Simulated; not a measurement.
## C41O: single-point calculation (part 2 of 2)

The same run, continued: C41O (slab, 42 atoms in the cell); DFT PBE+D3(BJ), scalar-relativistic, plane waves, PAW, PAW set soft_1, no spin polarisation; cutoff 420 eV, 4×4×1 k-mesh, Gaussian smearing of 0.05 eV. The structure derives from an entry of the Crystallography Open Database.

Output, continued:
```
  k-point 1: bands = ["-26.0841", "-21.2315", "-20.9628", "-20.4824", "-20.2964", "-19.3873", "-19.1414", "-19.0350", "-18.9605", "-18.6203", "-18.4607", "-17.2569", "-17.1890", "-16.9878", "-16.9747", "-16.5779", "-16.4273", "-16.0900", "-15.9551", "-15.3393", "-15.3383", "-14.3009", "-14.2191", "-13.6473", "-13.5869", "-13.4797", "-13.4743", "-12.7779", "-12.7168", "-12.1149", "-12.0826", "-11.2546", "-11.2147", "-11.1798", "-11.0187", "-10.9864", "-10.4269", "-10.3986", "-10.3661", "-10.3457", "-9.9144", "-9.3302", "-9.2985", "-9.2337", "-9.2315", "-9.1353", "-9.1282", "-8.8246", "-8.7190", "-8.7163", "-8.3636", "-8.3054", "-8.1298", "-8.0205", "-7.7351", "-7.7117", "-7.5708", "-7.5689", "-7.5581", "-7.3545", "-7.3113", "-7.0507", "-6.7346", "-6.3755", "-6.3570", "-6.1285", "-5.8669", "-5.3160", "-5.2715", "-4.8579", "-4.8128", "-4.7423", "-4.7164", "-4.6205", "-4.5756", "-4.4301", "-4.1453", "-3.9984", "-3.9296", "-3.8660", "-3.6594", "-3.6206", "-3.4981", "-3.0478", "-2.9019", "-2.4828", "-2.3925", "-1.6140", "-1.6057", "-1.4988", "-1.4640", "-0.8799", "-0.8413", "-0.6801", "-0.5741", "-0.2263", "0.0864", "0.2994", "0.7340", "0.7585", "0.8278", "0.8312", "1.2235", "1.3198", "1.6429", "2.5775", "2.6658", "2.9062", "3.1372", "3.2335", "3.3955", "3.4737", "3.7032", "3.7602", "4.3644", "4.5671", "4.6479", "4.7084", "4.8854", "4.9338", "5.1210", "5.1324", "5.2138", "5.4553", "5.5799", "5.6669", "5.7184"]
  k-point 2: bands = ["-26.0841", "-20.9482", "-20.9473", "-20.7121", "-20.7111", "-19.1276", "-19.1265", "-18.9151", "-18.9139", "-17.9979", "-17.9976", "-17.9908", "-17.9904", "-16.6203", "-16.6189", "-16.5310", "-16.5297", "-16.1008", "-16.1006", "-16.0010", "-16.0009", "-13.3528", "-13.3520", "-13.3443", "-13.3430", "-12.9201", "-12.9193", "-12.8943", "-12.8934", "-12.5035", "-12.5034", "-12.4410", "-12.4409", "-11.2108", "-10.3131", "-10.3124", "-10.2751", "-10.2743", "-10.0005", "-9.9993", "-9.9849", "-9.9830", "-9.5017", "-9.5007", "-9.3594", "-9.3592", "-9.3542", "-9.3534", "-8.7192", "-8.7171", "-7.9260", "-7.9250", "-7.8631", "-7.8623", "-7.8374", "-7.8364", "-7.6399", "-7.6386", "-7.3691", "-7.3689", "-7.3681", "-7.3678", "-6.2045", "-6.2027", "-6.1270", "-5.4808", "-5.4805", "-5.4767", "-5.4765", "-5.1029", "-5.1003", "-4.8485", "-4.8323", "-4.6054", "-4.6011", "-4.2059", "-4.2043", "-4.0306", "-4.0305", "-3.8827", "-3.8820", "-3.5897", "-3.5894", "-3.5826", "-3.5825", "-1.9836", "-1.9832", "-1.9587", "-1.9561", "-1.1052", "-1.0959", "-1.0796", "-1.0766", "-0.0633", "-0.0600", "0.2680", "0.2686", "0.7301", "0.7589", "0.8928", "0.8946", "0.9147", "0.9157", "1.2741", "1.2748", "1.5518", "1.5540", "2.9892", "3.0675", "3.6793", "3.7038", "3.7895", "3.9295", "4.1255", "4.1573", "4.1713", "4.1825", "4.2122", "4.2303", "4.8109", "4.8874", "4.9266", "5.1300", "5.6382", "5.7193", "5.8654", "5.9156"]
  k-point 9: bands = ["-26.0841", "-20.9003", "-20.8987", "-20.7648", "-20.7631", "-19.0818", "-19.0798", "-18.9658", "-18.9636", "-18.0971", "-18.0967", "-17.8864", "-17.8860", "-16.6105", "-16.6083", "-16.5517", "-16.5489", "-16.0711", "-16.0711", "-16.0202", "-16.0196", "-13.3639", "-13.3621", "-13.3359", "-13.3338", "-12.9454", "-12.9440", "-12.8655", "-12.8639", "-12.4951", "-12.4950", "-12.4475", "-12.4473", "-11.2108", "-10.3111", "-10.3096", "-10.2829", "-10.2824", "-9.9937", "-9.9924", "-9.9920", "-9.9884", "-9.3696", "-9.3684", "-9.3419", "-9.3413", "-9.2039", "-9.2022", "-8.7197", "-8.7171", "-8.3089", "-8.3074", "-7.8502", "-7.8492", "-7.8489", "-7.8468", "-7.3745", "-7.3744", "-7.3675", "-7.3667", "-7.3507", "-7.3491", "-6.5760", "-6.5737", "-6.1561", "-6.1552", "-6.1264", "-4.8766", "-4.8747", "-4.8611", "-4.8461", "-4.6766", "-4.6719", "-4.6553", "-4.6544", "-4.5742", "-4.5692", "-4.1435", "-4.1434", "-3.7679", "-3.7672", "-3.6717", "-3.6714", "-3.3209", "-3.3207", "-2.0862", "-2.0832", "-1.8655", "-1.8648", "-1.2038", "-1.1905", "-0.9962", "-0.9944", "-0.0762", "-0.0740", "0.3656", "0.3658", "0.6519", "0.6576", "0.7286", "0.7470", "0.9505", "0.9511", "1.5586", "1.5594", "1.6565", "1.6569", "3.1991", "3.3720", "3.7415", "3.7433", "4.0404", "4.1469", "4.1849", "4.3540", "4.3679", "4.4572", "4.6190", "4.6304", "4.7309", "4.7404", "5.0685", "5.1442", "5.2205", "5.2324", "5.3824", "5.3827"]
```

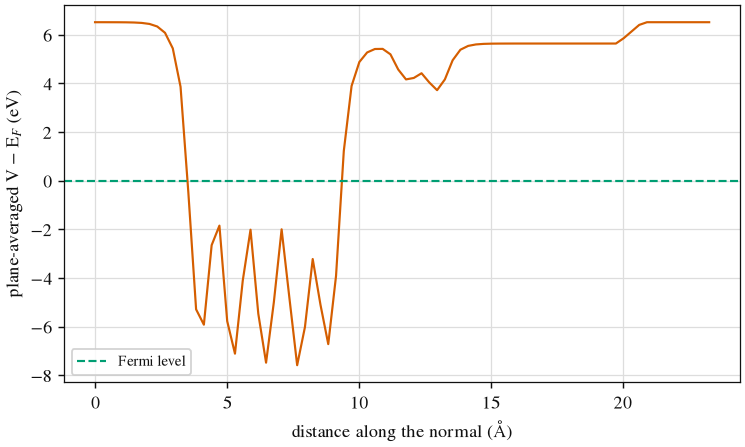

Fig. 1: Plane average of the electrostatic potential energy of an electron across the cell, from the Fermi level. The vacuum level lies 5.64 eV above the Fermi level on the upper side and 6.52 eV on the lower.

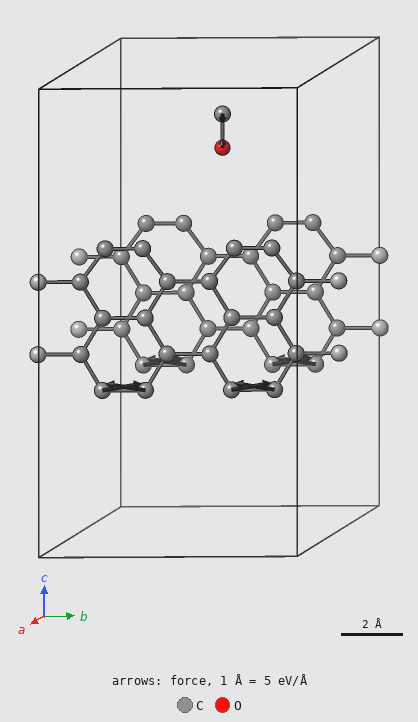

Fig. 2: Forces on the atoms as black arrows (ball-and-stick view of the cell of the calculation, with the vacuum cut short, seen slightly off an axis; neighbours outside the cell are drawn fainter); the smallest are left out. The largest act on C1, C2, C3, C4, C5, C6 and 2 more (6.72 eV/Å). Atoms are counted from 1 in the order of the input and aren't labelled in the picture. The geometry is not a stationary point of this energy.

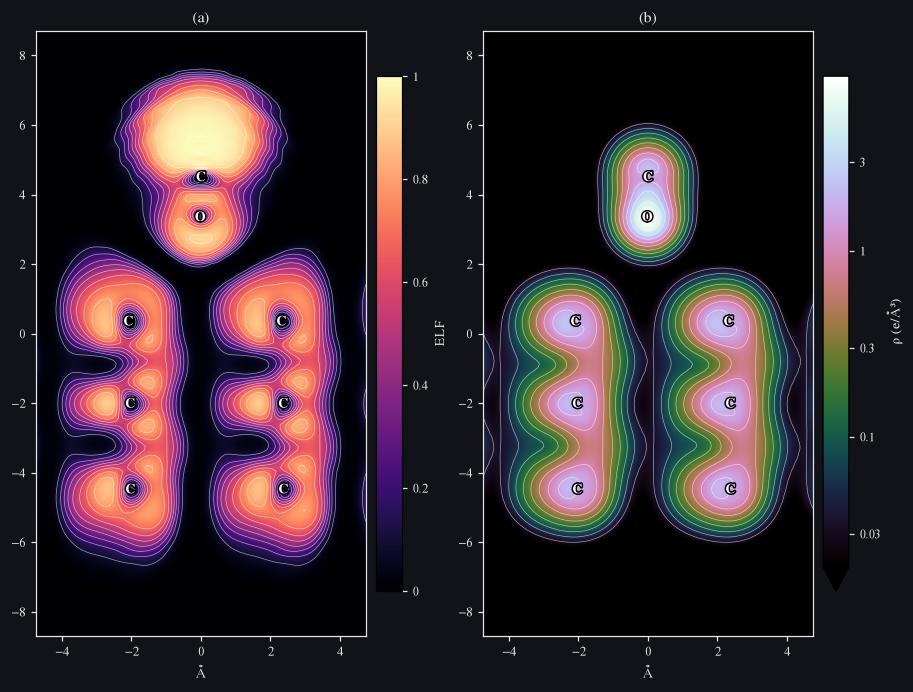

Fig. 3: (a) electron localisation function; (b) valence pseudo-density on the (11̄0) plane of the calculation cell, a cut from vacuum to vacuum. The section cuts through C and O sites. C–O (1.15 Å): ρ at the midpoint is about 3.9 e/Å³; the ELF peaks at about 0.85 between the atoms (inside overlapping PAW spheres, so only a guide); a double or triple bond. The density dies away to nearly zero in the vacuum. The fields are those of the smooth PAW valence density.

The run was set up as follows.

The input:
```yaml
crystal:
  lattice:
    - [7.294648438, 0.0, 0.0]
    - [-3.3317658956, 7.8620301879, 0.0]
    - [0.0, 0.0, 23.5809581752]
  atoms:
    - { symbol: C, position: [0.250089967, 0.1666966556, 0.1696283913] }
    - { symbol: C, position: [0.250089967, 0.6666966556, 0.1696283913] }
    - { symbol: C, position: [0.750089967, 0.1666966556, 0.1696283913] }
    - { symbol: C, position: [0.750089967, 0.6666966556, 0.1696283913] }
    - { symbol: C, position: [0.2499100331, 0.3333033444, 0.1696283913] }
    - { symbol: C, position: [0.2499100331, 0.8333033444, 0.1696283913] }
    - { symbol: C, position: [0.749910033, 0.3333033444, 0.1696283913] }
    - { symbol: C, position: [0.7499100331, 0.8333033444, 0.1696283913] }
    - { symbol: C, position: [0.250089967, 0.4166966557, 0.2218942371] }
    - { symbol: C, position: [0.250089967, 0.9166966557, 0.2218942371] }
    - { symbol: C, position: [0.750089967, 0.4166966557, 0.2218942371] }
    - { symbol: C, position: [0.750089967, 0.9166966557, 0.2218942371] }
    - { symbol: C, position: [0.2499100331, 0.0833033444, 0.2218942371] }
    - { symbol: C, position: [0.2499100331, 0.5833033444, 0.2218942371] }
    - { symbol: C, position: [0.7499100331, 0.0833033444, 0.2218942371] }
    - { symbol: C, position: [0.7499100331, 0.5833033444, 0.2218942371] }
    - { symbol: C, position: [0.2500106167, 0.167658483, 0.2741412246] }
    - { symbol: C, position: [0.2500106167, 0.667658483, 0.2741412246] }
    - { symbol: C, position: [0.7500106167, 0.167658483, 0.2741412246] }
    - { symbol: C, position: [0.7500106167, 0.667658483, 0.2741412246] }
    - { symbol: C, position: [0.2499893833, 0.332341517, 0.2741412246] }
    - { symbol: C, position: [0.2499893833, 0.832341517, 0.2741412246] }
    - { symbol: C, position: [0.7499893833, 0.332341517, 0.2741412246] }
    - { symbol: C, position: [0.7499893833, 0.832341517, 0.2741412246] }
    - { symbol: C, position: [0.2500643134, 0.4183240205, 0.326619241] }
    - { symbol: C, position: [0.2500643134, 0.9183240205, 0.326619241] }
    - { symbol: C, position: [0.7500643134, 0.4183240205, 0.326619241] }
    - { symbol: C, position: [0.7500643134, 0.9183240205, 0.326619241] }
    - { symbol: C, position: [0.2499356866, 0.0816759795, 0.326619241] }
    - { symbol: C, position: [0.2499356866, 0.5816759795, 0.326619241] }
    - { symbol: C, position: [0.7499356866, 0.0816759795, 0.326619241] }
    - { symbol: C, position: [0.7499356866, 0.5816759795, 0.326619241] }
    - { symbol: C, position: [0.2498811853, 0.1772167639, 0.3744953072] }
    - { symbol: C, position: [0.2498811853, 0.6772167639, 0.3744953072] }
    - { symbol: C, position: [0.7498811853, 0.1772167639, 0.3744953072] }
    - { symbol: C, position: [0.7498811853, 0.6772167639, 0.3744953072] }
    - { symbol: C, position: [0.2501188147, 0.3227832361, 0.3744953072] }
    - { symbol: C, position: [0.2501188147, 0.8227832361, 0.3744953072] }
    - { symbol: C, position: [0.7501188147, 0.3227832361, 0.3744953072] }
    - { symbol: C, position: [0.7501188147, 0.8227832361, 0.3744953072] }
    - { symbol: O, position: [0.4998811853, 0.5522167639, 0.5017166006] }
    - { symbol: C, position: [0.4998811853, 0.5522167639, 0.5504847631] }
basis:
  ecutwfc: 420
kpoints:
  mp_grid: { grid: [4, 4, 1] }
hamiltonian:
  xc: pbe
  pseudopotentials: { kind: paw, paw: { folder: soft_1 } }
  dispersion: d3bj
scf:
  occupations: { method: gaussian, width: 0.05 }
output:
  forces: true
  eigenvalues: true
  write_density: true
  write_potential: true
  elf: true
  volumetric_format: npy
efield:
  axis: 3
  dipole_correction: true
  ramp_width: 0.04
```

Command:
```bash
dft run input.yaml --threads 4 --pin off --max-ram 12288MiB --backend cpu --events-out ev --progress --plain --runs-dir out
```

Summary:

- outcome: converged
- electrons treated: 170
- free energy: −10820.0822 eV
- vacuum level above the Fermi level, top face: 5.64 eV
- vacuum level above the Fermi level, bottom face: 6.52 eV
- Fermi energy: −2.559 eV
- gap on the k-point mesh: 0.01 eV
- vacuum level above the Fermi level (upper face): 5.64 eV
- largest force (length of the vector): 6.718 eV/Å
- hardware: 4 threads of Arm Neoverse V2, 24 GiB of memory available, shared host
- wall time: 60 s (CPU time 3.9 min)
- peak memory: 3.7 GiB

Remarks:

Warnings of the run: the exchange-correlation potential is rough where the density is thin.
